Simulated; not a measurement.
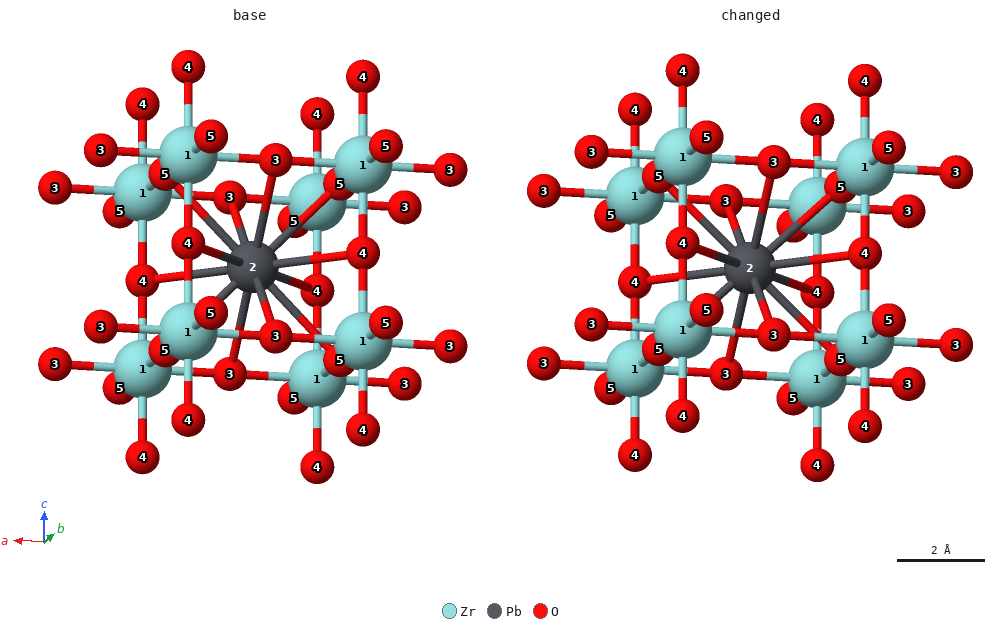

Left: solid ZrPbO3 (built on the database structure type) at its r2SCAN-relaxed geometry. Right: the same structure after one change, at the same scale. A ball-and-stick model of the cell of the calculation, seen from a free direction.

Method: DFT, r2SCAN, plane waves, PAW. (plane-wave cutoff 500 eV; k-point mesh 6 × 6 × 6; occupations fixed; no spin polarisation)

What distinguishes the right structure from the left one?

Answer. The cell is strained by −2.2 % along c and +4.3 % across it (volume +6.4 %). The atoms and the free axis were relaxed with r2SCAN under that strain, and this is a single point on that geometry.

What does the change do?

Answer. Near-neighbour distances before and after: O–Pb 2.941 → 2.974 to 3.068 Å, O–Zr 2.080 → 2.035 to 2.169 Å. The space group (tolerance 0.01 Å) goes from Pm-3m (No. 221) to P4/mmm (No. 123). Energy change: +52.7 meV per atom. Pressure: 0.0 GPa before, −8.3 GPa after. The principal stresses (compression positive) are 0.0 GPa along c and −12.5 GPa across it. All forces vanish by symmetry. The band gap: 2.85 eV before, 2.34 eV after.

Cost: of two timed runs behind this (r2SCAN single point; inputs of 5 atoms), the shorter took 2.5 s of wall time and the longer 3.8 s, on 4 threads of Intel Xeon Platinum 8259CL (Skylake/Cascade Lake). The hosts were shared, so the times are rough. The program was a development build.
